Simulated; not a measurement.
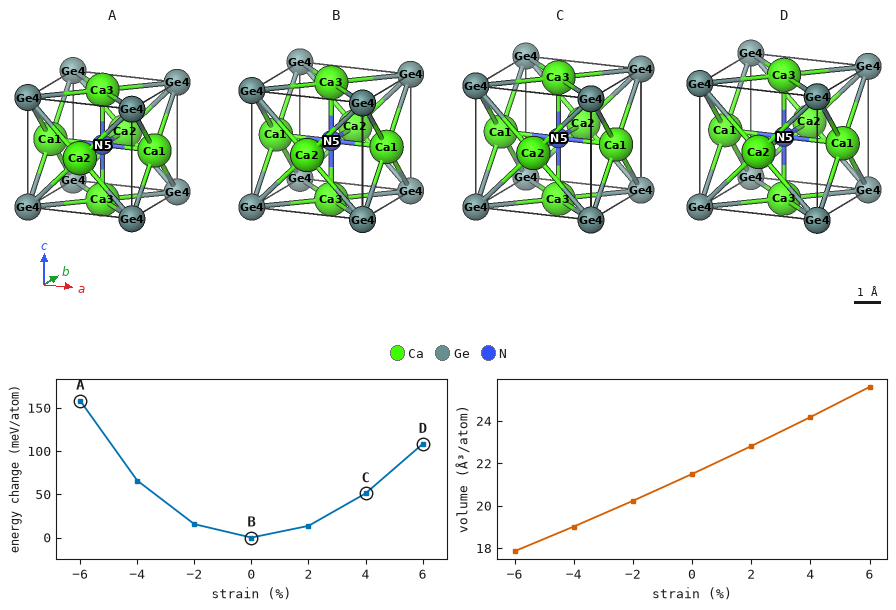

Members of a series of calculations on a crystal of Ca$_{3}$GeN (set up in Pm-3m), marked on the first curve. Style: ball-and-stick. Shown: the cell of the calculation, slightly off an axis.

These are results of DFT PBEsol, scalar-relativistic, plane waves, PAW, not measurements. Set-up: plane-wave cutoff 420 eV; k-point mesh 8 × 8 × 8; occupations gaussian; smearing width 0.1 eV; no spin polarisation.

### Describe the series.

Equal strain along all axes, cell held, atoms relaxed. A (strain −6.0 %): energy change 158 meV/atom, volume 17.86 Å³ per atom. B (strain 0.0 %): energy change 0.0 meV/atom, volume 21.50 Å³ per atom. C (strain 4.0 %): energy change 51.1 meV/atom, volume 24.18 Å³ per atom. D (strain 6.0 %): energy change 108 meV/atom, volume 25.61 Å³ per atom. The rest compares A with D. The drawn cell changes as follows: a = b = c 4.469 → 5.040 Å (+12.8 %); the volume changes by +43.4 %. Some distances before and after: Ca–Ge 3.160 → 3.564 Å, Ca–N 2.235 → 2.520 Å.

Time and hardware: 7 of the runs behind this (PBEsol single point; inputs of 5 atoms) took 1.6 to 7.7 s of wall time each (median 2.1 s), on one thread of AMD EPYC 9R45 (Zen 5) or Intel Xeon Platinum 8375C (Ice Lake). The hosts were shared with other jobs. The program was a development build.
